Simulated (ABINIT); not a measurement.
## Positron calculation, with input and output: BaC2 (part 2 of 2)

Continued. System: BaC2 (3 atoms in the cell). Method: Kohn-Sham DFT of a periodic cell, LDA, JTH PAW LDA v2.0, no spin polarisation (ABINIT 10.8.3); cutoff 380.96 eV, 6×6×6 k-mesh, fermi-dirac of 0.05 eV. The structure derives from a Materials Project entry.

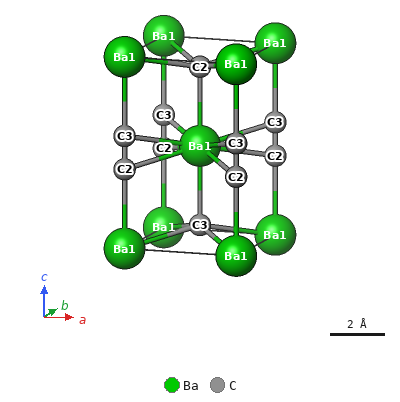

The input geometry (ball-and-stick view of the cell 2 times as large as that of the calculation, set on its symmetry axes, seen slightly off an axis; atoms are numbered from 1 in the order of the input).

## Log, continued
```
--- !EnergyTerms
iteration_state     : {dtset: 1, }
comment             : Components of total free energy in Hartree
kinetic             :  1.53299442794810E+01
hartree             :  6.47374834168390E+00
xc                  : -1.36274385216325E+01
Ewald energy        : -2.98593117899480E+01
psp_core            :  2.68540227201183E+00
local_psp           : -2.06428719486941E+01
PAW spherical_terms :  2.16367245572279E+00
internal            : -3.74768549113750E+01
'-kT*entropy'       : -1.87567800377387E-09
total_energy        : -3.74768549132507E+01
total_energy_eV     : -1.01979717432906E+03
...

--- !EnergyTermsDC
iteration_state     : {dtset: 1, }
comment             : '"Double-counting" decomposition of free energy'
band_energy         : -5.47582019546746E+00
Ewald energy        : -2.98593117899480E+01
psp_core            :  2.68540227201183E+00
xc_dc               : -7.65087442438359E+00
PAW spherical_terms :  2.82374896640341E+00
internal            : -3.74768551713838E+01
'-kT*entropy'       : -1.87567800377387E-09
total_energy_dc     : -3.74768551732595E+01
total_energy_dc_eV  : -1.01979718140425E+03
...

--- !EnergyTermsWithPAWCore
iteration_state     : {dtset: 1, }
comment             : 'Components of total free energy, including PAW core contributions'
Total energy        : -8.20498979282126E+03
Total energy DC     : -8.20498979308127E+03
Total energy (eV)   : -2.23269146396791E+05
Total energy DC (eV): -2.23269146403866E+05
...

 Cartesian components of stress tensor (hartree/bohr^3)
  sigma(1 1)=  1.37163438E-04  sigma(3 2)=  0.00000000E+00
  sigma(2 2)=  1.37163438E-04  sigma(3 1)=  0.00000000E+00
  sigma(3 3)=  1.92761782E-04  sigma(2 1)=  0.00000000E+00

-Cartesian components of stress tensor (GPa)         [Pressure= -4.5807E+00 GPa]
- sigma(1 1)=  4.03548766E+00  sigma(3 2)=  0.00000000E+00
- sigma(2 2)=  4.03548766E+00  sigma(3 1)=  0.00000000E+00
- sigma(3 3)=  5.67124742E+00  sigma(2 1)=  0.00000000E+00

================================================================================
== DATASET  2 ==================================================================

--- !DatasetInfo
iteration_state: {dtset: 2, }
dimensions: {natom: 3, nkpt: 1, mband: 1, nsppol: 1, nspinor: 1, nspden: 1, mpw: 588, }
cutoff_energies: {ecut:  14.0, pawecutdg:  28.0, }
electrons: {nelect:   1.00000000E+00, charge:   0.00000000E+00, occopt:   2.00000000E+00, tsmear:   1.00000000E-02, }
meta: {optdriver: 0, ionmov: 0, optcell: 0, iscf: 17, paral_kgb: 0, }
...

 mkfilename : getden/=0, take file _DEN from output of DATASET   1.

 Exchange-correlation functional for the present dataset will be:
  LDA: Perdew-Wang 92 LSD fit to Ceperley-Alder data - ixc=7
  J.P.Perdew and Y.Wang, PRB 45, 13244 (1992)

 Real(R)+Recip(G) space primitive vectors, cartesian coordinates (Bohr,Bohr^-1):
 R(1)= -4.1640512  4.1640512  6.8681964  G(1)=  0.0000000  0.1200754  0.0727993
 R(2)=  4.1640512 -4.1640512  6.8681964  G(2)=  0.1200754  0.0000000  0.0727993
 R(3)=  4.1640512  4.1640512 -6.8681964  G(3)=  0.1200754  0.1200754  0.0000000
 Unit cell volume ucvol=  4.7635949E+02 bohr^3
 Angles (23,13,12)=  1.25192029E+02  1.25192029E+02  8.12202093E+01 degrees

 Coarse grid specifications (used for wave-functions):

 getcut: wavevector=  0.0000  0.0000  0.0000  ngfft=  32  32  32
         ecut(hartree)=     14.000   => boxcut(ratio)=   2.10077

 Fine grid specifications (used for densities):

 getcut: wavevector=  0.0000  0.0000  0.0000  ngfft=  45  45  45
         ecut(hartree)=     28.000   => boxcut(ratio)=   2.04261

--- Pseudopotential description ------------------------------------------------
- pspini: atom type   1  psp file is ./Ba.LDA_PW-JTH.xml
 Pseudopotential format is: paw10
 basis_size (lnmax)=  6 (lmn_size= 18), orbitals=   0   0   1   1   2   2
 Spheres core radius: rc_sph= 2.31518568
 Shapefunction is SIN type: shapef(r)=[sin(pi*r/rshp)/(pi*r/rshp)]**2
 Radius for shape functions =  1.90897922
 Compensation charge density is not taken into account in XC energy/potential

- pspini: atom type   2  psp file is ./C.LDA_PW-JTH.xml
 Pseudopotential format is: paw10
 basis_size (lnmax)=  4 (lmn_size=  8), orbitals=   0   0   1   1
 Spheres core radius: rc_sph= 1.50736703
 Shapefunction is SIN type: shapef(r)=[sin(pi*r/rshp)/(pi*r/rshp)]**2
 Radius for shape functions =  1.30052589
 Compensation charge density is not taken into account in XC energy/potential

--------------------------------------------------------------------------------

================================================================================

--- !BeginCycle
iteration_state: {dtset: 2, }
solver: {iscf: 17, nstep: 80, nline: 10, wfoptalg: 10, }
tolerances: {toldfe: 1.00E-07, }
...

     iter   Etot(hartree)      deltaE(h)  residm     nres2
 ETOT  1  -37.815988324042    -3.782E+01 7.287E-02 1.212E-01
 ETOT  2  -37.820936469261    -4.948E-03 8.835E-08 3.708E-02
 ETOT  3  -37.820936503253    -3.399E-08 2.335E-14 3.165E-03
 ETOT  4  -37.820936491506     1.175E-08 4.414E-18 2.385E-04

 At SCF step    4, etot is converged :
  for the second time, diff in etot=  1.175E-08 < toldfe=  1.000E-07

--- !ResultsGS
iteration_state: {dtset: 2, }
comment   : Summary of ground state results
lattice_vectors:
- [ -4.1640512,   4.1640512,   6.8681964, ]
- [  4.1640512,  -4.1640512,   6.8681964, ]
- [  4.1640512,   4.1640512,  -6.8681964, ]
lattice_lengths: [   9.04714,    9.04714,    9.04714, ]
lattice_angles: [125.192, 125.192,  81.220, ] # degrees, (23, 13, 12)
lattice_volume:   4.7635949E+02
convergence: {deltae:  1.175E-08, res2:  2.385E-04, residm:  4.414E-18, diffor:  0.000E+00, }
etotal    :  -3.78209365E+01
entropy   :   0.00000000E+00
fermie    :  -3.44081312E-01
cartesian_stress_tensor: null
pressure_GPa: null
xred      :
- [  0.0000E+00,   0.0000E+00,   0.0000E+00, Ba]
- [  4.1299E-01,   4.1299E-01,   1.5342E-17,  C]
- [  5.8701E-01,   5.8701E-01,   2.1806E-17,  C]
cartesian_forces: null
force_length_stats: {min: null, max: null, mean: null, }
...

 Integrated electronic density in atomic spheres:
 ------------------------------------------------
 Atom  Sphere_radius  Integrated_density
    1        2.31519          0.01707451
    2        1.50737          0.00823466
    3        1.50737          0.00823466

--------------------------------------------------------------------------------
 Results for electron-positron annihilation:

2 computations of positron lifetime have been performed (with different enhancement factors).

########## Lifetime computation 1

 # Zero-positron density limit of Arponen and Pajanne provided by Boronski & Nieminen
   Ref.: Boronski and R.M. Nieminen, Phys. Rev. B 34, 3820 (1986)
 # Enhancement factor of Boronski & Nieminen
   Ref.: Boronski and R.M. Nieminen, Phys. Rev. B 34, 3820 (1986)

 Positron lifetime                         (ps)   =  2.73301014E+02
 Positron lifetime with IPM for core elec. (ps)   =  2.74760249E+02
 Annihilation rate                         (ns-1) =  3.65896923E+00
 Annihilation rate with IPM for core elec. (ns-1) =  3.63953666E+00

 Annihilation rate core/valence decomposition:
   Core    contribution to ann.rate          (ns-1) =  9.88089901E-02
   Valence contribution to ann.rate          (ns-1) =  3.56016024E+00
   Core    contribution to ann.rate with IPM (ns-1) =  7.56494701E-02
   Valence contribution to ann.rate with IPM (ns-1) =  3.56388719E+00

 Annihilation rate PAW decomposition:
   Plane-wave contribution to ann.rate          (ns-1) =  3.58436285E+00
   Plane-wave valence contribution to ann.rate  (ns-1) =  3.56452319E+00
   On-site core contribution to ann.rate        (ns-1) =  7.89693238E-02
   On-site valence contribution to ann.rate     (ns-1) = -4.36295283E-03
   Plane-wave contribution to ann.rate with IPM (ns-1) =  3.57673025E+00
   Plane-wave core contrb. to ann.rate with IPM (ns-1) =  8.96708300E-03

########## Lifetime computation 2

 # Zero-positron density limit of Arponen and Pajanne provided by Boronski & Nieminen
   Ref.: Boronski and R.M. Nieminen, Phys. Rev. B 34, 3820 (1986)
 # Enhancement factor of Boronski & Nieminen IN THE RPA LIMIT
   Ref.: Boronski and R.M. Nieminen, Phys. Rev. B 34, 3820 (1986)

 Positron lifetime                         (ps)   =  2.33131717E+02
 Positron lifetime with IPM for core elec. (ps)   =  2.34193553E+02
 Annihilation rate                         (ns-1) =  4.28942065E+00
 Annihilation rate with IPM for core elec. (ns-1) =  4.26997236E+00

 Annihilation rate core/valence decomposition:
   Core    contribution to ann.rate          (ns-1) =  9.85936308E-02
   Valence contribution to ann.rate          (ns-1) =  4.19082702E+00
   Core    contribution to ann.rate with IPM (ns-1) =  7.56494701E-02
   Valence contribution to ann.rate with IPM (ns-1) =  4.19432289E+00

 Annihilation rate PAW decomposition:
   Plane-wave contribution to ann.rate          (ns-1) =  4.21481532E+00
   Plane-wave valence contribution to ann.rate  (ns-1) =  4.19519098E+00
   On-site core contribution to ann.rate        (ns-1) =  7.89692949E-02
   On-site valence contribution to ann.rate     (ns-1) = -4.36396542E-03
   Plane-wave contribution to ann.rate with IPM (ns-1) =  4.20716675E+00
   Plane-wave core contrb. to ann.rate with IPM (ns-1) =  8.96708300E-03

      (*) IPM=Independent particle Model

================================================================================

 ----iterations are completed or convergence reached----

 Mean square residual over all n,k,spin=   44.141E-19; max=  44.141E-19
 reduced coordinates (array xred) for    3 atoms
       0.000000000000      0.000000000000      0.000000000000
       0.412992000000      0.412992000000      0.000000000000
       0.587008000000      0.587008000000      0.000000000000
 rms dE/dt=  0.0000E+00; max dE/dt=  0.0000E+00; dE/dt below (all hartree)
    1       0.000000000000      0.000000000000      0.000000000000
    2       0.000000000000      0.000000000000      0.000000000000
    3       0.000000000000      0.000000000000      0.000000000000

 cartesian coordinates (angstrom) at end:
    1      0.00000000000000     0.00000000000000     0.00000000000000
    2      0.00000000000000     0.00000000000000     3.00203306611200
    3      0.00000000000000     0.00000000000000     4.26695293388800
 length scales=  1.889726125908  1.889726125908  1.889726125908 bohr
              =  1.000000000000  1.000000000000  1.000000000000 angstroms
 Fermi (or HOMO) energy (hartree) =  -0.34408   Average Vxc (hartree)=  -0.30842
 Eigenvalues (hartree) for nkpt=   1  k points:
 kpt#   1, nband=  1, wtk=  1.00000, kpt=  0.0000  0.0000  0.0000 (reduced coord)
  -0.34408

--- !EnergyTerms
iteration_state     : {dtset: 2, }
comment             : Components of total free energy in Hartree
kinetic             :  6.30081546538386E-02
local_psp           : -3.66843904843658E-01
PAW spherical_terms :  2.92942284530112E-03
positronic          : -3.00906327344523E-01
electronic          : -3.74768551732595E+01
electron_positron_interaction: -4.27937786496076E-02
total_energy        : -3.78205552792536E+01
total_energy_eV     : -1.02914973774124E+03
...

--- !EnergyTermsDC
iteration_state     : {dtset: 2, }
comment             : '"Double-counting" decomposition of free energy'
band_energy         : -3.44081312266055E-01
PAW spherical_terms :  0.00000000000000E+00
electron_positron_dc:  4.27937726695522E-02
positronic          : -3.01287539596504E-01
electronic          : -3.74768551732595E+01
electron_positron_interaction: -4.27937786496076E-02
total_energy_dc     : -3.78209364915056E+01
total_energy_dc_eV  : -1.02916011105508E+03
...

== END DATASET(S) ==============================================================
================================================================================

 -outvars: echo values of variables after computation  --------
            acell      1.8897261259E+00  1.8897261259E+00  1.8897261259E+00 Bohr
           etotal1    -3.7476855173E+01
           etotal2    -3.7820936492E+01
            fcart1     5.5546018098E-19 -2.2780977683E-20 -5.7824115866E-19
                      -2.1456038815E-18  7.4560191183E-19  1.0117562665E-02
                       1.5901437005E-18 -7.2282093414E-19 -1.0117562665E-02
            fcart2     9.9999999999E+99  9.9999999999E+99  9.9999999999E+99
                       9.9999999999E+99  9.9999999999E+99  9.9999999999E+99
                       9.9999999999E+99  9.9999999999E+99  9.9999999999E+99
            rprim     -2.2035210000E+00  2.2035210000E+00  3.6344930000E+00
                       2.2035210000E+00 -2.2035210000E+00  3.6344930000E+00
                       2.2035210000E+00  2.2035210000E+00 -3.6344930000E+00
           strten1     1.3716343751E-04  1.3716343751E-04  1.9276178180E-04
                       0.0000000000E+00  0.0000000000E+00  0.0000000000E+00
           strten2     9.9999999999E+99  9.9999999999E+99  9.9999999999E+99
                       9.9999999999E+99  9.9999999999E+99  9.9999999999E+99
           xangst      0.0000000000E+00  0.0000000000E+00  0.0000000000E+00
                       1.3441296315E-17  5.4171234042E-17  3.0020330661E+00
                       6.3596610099E-17  3.2504758015E-17  4.2669529339E+00
             xred      0.0000000000E+00  0.0000000000E+00  0.0000000000E+00
                       4.1299200000E-01  4.1299200000E-01  1.5341930110E-17
                       5.8700800000E-01  5.8700800000E-01  2.1806320002E-17
 Calculation completed.
```

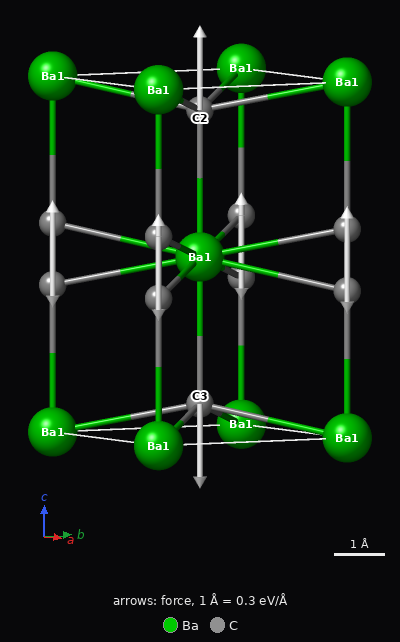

Forces on the atoms as white arrows (ball-and-stick view of the cell 2 times as large as that of the calculation, set on its symmetry axes, seen at an oblique angle; atoms are numbered from 1 in the order of the input). The largest act on C2, C3 (0.52 eV/Å). The geometry is not a stationary point of this energy.

This output came from the following input.

## Input
```
# Datasets
ndtset 2

# Pseudopotentials
pp_dirpath "./"
pseudos "Ba.LDA_PW-JTH.xml, C.LDA_PW-JTH.xml"

# Structure
acell 3*1.0 Angstrom
rprim
    -2.2035210000     2.2035210000     3.6344930000
     2.2035210000    -2.2035210000     3.6344930000
     2.2035210000     2.2035210000    -3.6344930000
ntypat 2
znucl 56 6
natom 3
typat 1 2 2
xred
            0.0            0.0            0.0
   0.4129920000   0.4129920000            0.0
   0.5870080000   0.5870080000            0.0

# Plane-wave basis
ecut 14.0
pawecutdg 28.0
pawovlp -1

# Exchange and correlation
ixc 7

# SCF cycle
nstep 80

# Output
iomode 3
prteig 0
prtebands 0
prtwf 0

# Dataset 1: electrons
kptopt1 1
ngkpt1 6 6 6
nshiftk1 1
shiftk1 0.0 0.0 0.0
nband1 13
occopt1 3
tsmear1 0.05 eV
tolvrs1 1.0e-10
prtden1 1

# Dataset 2: positron in the electrons' density
positron2 1
ixcpositron2 1
getden2 1
kptopt2 0
nkpt2 1
kpt2 0.0 0.0 0.0
nband2 1
occopt2 2
occ2 1.0
posocc2 1.0
toldfe2 1.0e-7
nline2 10
nnsclo2 2
optforces2 0
optstress2 0
prtden2 0
```

Command:
```bash
abinit run.abi > log 2>&1
```

## Key numbers

```tsv
quantity	value
outcome	converged
space group (tolerance 0.01 Å)	I4/mmm (139)
electrons treated	18
free energy	−1019.7972 eV
positron lifetime (one of the program's estimates)	233.1 ps
Fermi energy of the self-consistent step	1.148 eV
gap on the k-point mesh	1.46 eV
pressure	−4.58 GPa
largest force (length of the vector)	0.520 eV/Å
hardware	1 thread of Arm Neoverse V2, 24 GiB of memory available, shared host
```

## Notes

Points of doubt noted for this run: cutoff too low for stress; jth ba apart from other sets; PAW basis incomplete for positron; PAW spheres overlap.
